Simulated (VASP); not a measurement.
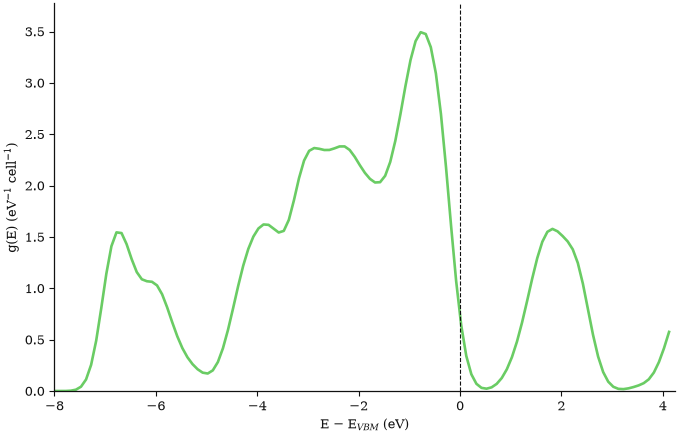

Density of states. Energies are counted from the top of the valence band. The DOS curve is built from the levels of the k mesh with Gaussians 0.55 eV wide, which also blur the band edges; ripples of that width can come from the mesh.

System: CdI2-type SnSe$_{2}$, space group P-3m1 (No. 164), 3 atoms in the cell.

```cif
data_structure
_symmetry_space_group_name_H-M 'P 1'
_symmetry_Int_Tables_number 1
_cell_length_a 3.8408
_cell_length_b 3.8408
_cell_length_c 6.0073
_cell_angle_alpha 90.000
_cell_angle_beta 90.000
_cell_angle_gamma 120.000
_cell_volume 76.75
loop_
_atom_site_label
_atom_site_type_symbol
_atom_site_fract_x
_atom_site_fract_y
_atom_site_fract_z
_atom_site_occupancy
Sn1 Sn 0.00000 0.00000 0.00000 1
Se1 Se 0.33333 0.66667 0.26551 1
Se2 Se 0.66667 0.33333 0.73449 1
```

Method: TB-mBJ, VASP PAW PBE potentials, release 64 (Sn_d, Se), no spin polarisation, no spin-orbit coupling, 9×9×5 k mesh, 520 eV cutoff (VASP 6.6.1).

**Metal or insulator, going by the density of states?**

There is a gap; over the k points computed it is 0.95 eV (indirect; the smallest direct gap on the k mesh is 1.47 eV).

**Where is the tallest peak of the filled states in the window?**

Within the window shown, the tallest peak of the filled states lies 0.8 eV under the valence-band top, at about 3.5 states per eV and cell.

The PAW data sets were made with another functional. Spin-orbit coupling is left out, which matters for Sn and Se. This is a model potential built to give gaps, with no total energy. The cell was derived from a database entry in an earlier step, so it needn't be the measured one.

Timing: the TB-mBJ band structure behind this (3 atoms in its input) took 1.9 min of wall time on 2 MPI ranks of Intel Xeon 6975P-C (Granite Rapids). The command was `mpirun -np 2 vasp_std > vasp.out`. The host was shared with other jobs, which can slow a run.
